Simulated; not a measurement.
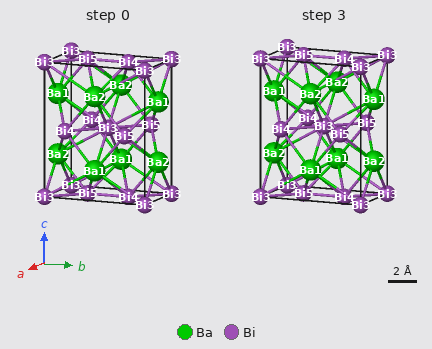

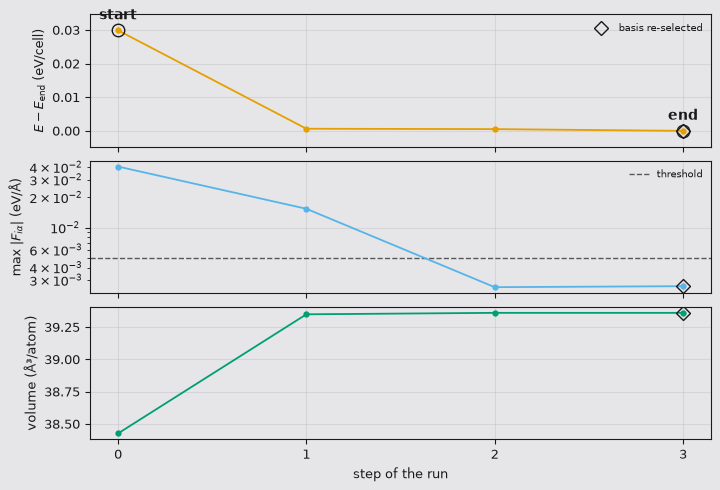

First and last geometry of a relaxation of a crystal of Ba$_{2}$Bi$_{3}$ (set up in Immm), with the history of the run. Style: ball-and-stick. Shown: the conventional cell (2 times the calculation's cell), slightly off an axis. Lengths and directions refer to the drawn axes.

These are results of an electronic-structure code, DFT r2SCAN, scalar-relativistic, plane waves, PAW, not measurements. (plane-wave cutoff 500 eV; k-point mesh 10 × 10 × 10; occupations gaussian; smearing width 0.1 eV; no spin polarisation; cell and atoms relaxed; force threshold 0.005 eV/Å; at most 80 steps)

**What do the curves and the structures tell?**

It converged. The largest moves relative to the cell, 0.006 Å, are those of Bi4 and Bi5. Bi4 goes along +b. Largest moves by element: Bi 0.006 Å, Ba 0.004 Å. Cell: a 4.819 → 4.814 Å (−0.1 %), b 7.989 → 7.976 Å (−0.2 %), c 9.982 → 10.251 Å (+2.7 %). Volume +2.4 %. Near-neighbour distances that change, for instance: Ba1–Bi3 3.656 → 3.714 Å, Ba1–Bi4 3.631 → 3.684 Å, Ba1–Bi4 (another image) 3.669 → 3.704 Å, Ba1–Bi3 (another image) 4.580 → 4.602 Å. The space group stays Immm (No. 71). The energy falls by 29.9 meV per cell of the calculation in 2 accepted moves (3 points after the start). The largest force component goes from 0.041 to 0.0026 eV/Å. The pressure goes from 0.86 to 0.00 GPa. The SCF was repeated once at an unchanged geometry on a basis and grid sized afresh for the cell, which shifted the energy by 0.5 meV per cell of the calculation at most. Cost: 13 min on 1 thread of Arm Neoverse V1, on a shared host, peak memory 1.7 GiB.

| step | E − E(0), meV/atom | largest force component, eV/Å | pressure, GPa | volume, Å³/atom | note |
| --- | --- | --- | --- | --- | --- |
| 0 | 0.00 | 0.0405 | 0.86 | 38.427 |  |
| 1 | -5.85 | 0.0154 | 0.01 | 39.349 |  |
| 2 | -5.88 | 0.0025 | 0.00 | 39.361 |  |
| 3 | -5.98 | 0.0026 | 0.00 | 39.361 | same geometry, new basis |
